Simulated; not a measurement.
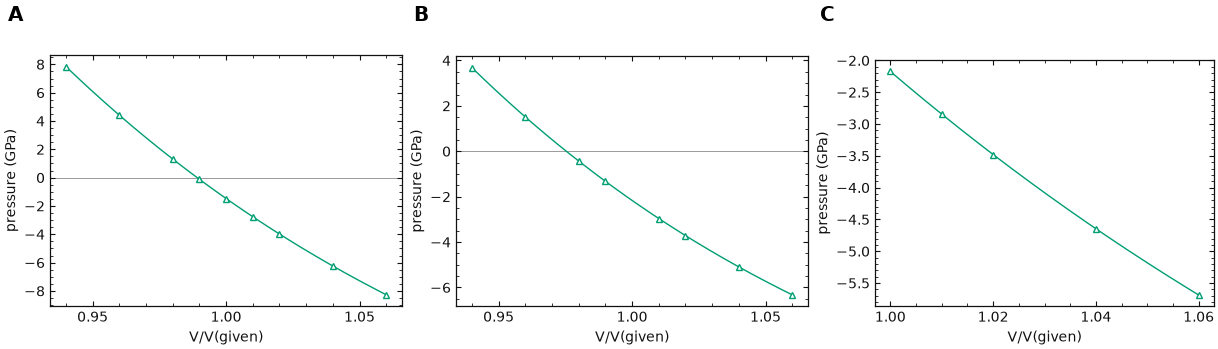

Each panel shows the pressure against V/V(given) for one of these solids: ScAg, Pm-3m (No. 221), 19.9 Å³/atom; TaS₂, P6_3/mmc (No. 194), 19.2 Å³/atom; ZnS, F-43m (No. 216), 19.8 Å³/atom.

How it was computed, with an electronic-structure code: periodic Kohn-Sham DFT of a crystal at fixed atoms, scaled to the stated factor times the given cell; pressure positive in compression, energy less spherical unpolarised free atoms. Level: PBEsol.

> Which panel belongs to which solid?

A is TaS₂ (pressure from −8.3 GPa to 7.8 GPa); B is ScAg (pressure from −6.3 GPa to 3.7 GPa); C is ZnS (pressure from −5.688 GPa to −2.173 GPa).

For TaS₂, limits of the calculation: field gradient without spin-orbit coupling on heavy atoms; no gap: field gradients move with the k mesh; no spin-orbit coupling on heavy atoms; the atomic fractions, and in a volume scan the shape, are frozen while scaling, which makes layered, chain and framework solids too stiff.

For ZnS, limits of the calculation: the volumes run don't bracket the minimum of the energy, so any equilibrium value is extrapolated.

Time and hardware: 22 timed runs behind this (inputs of 2 to 6 atoms) took 6.6 to 59 s of wall time each (median 9.2 s), on 1 to 2 threads of various Arm Neoverse and Intel Xeon processors. The hosts were shared, and the program was a development build.
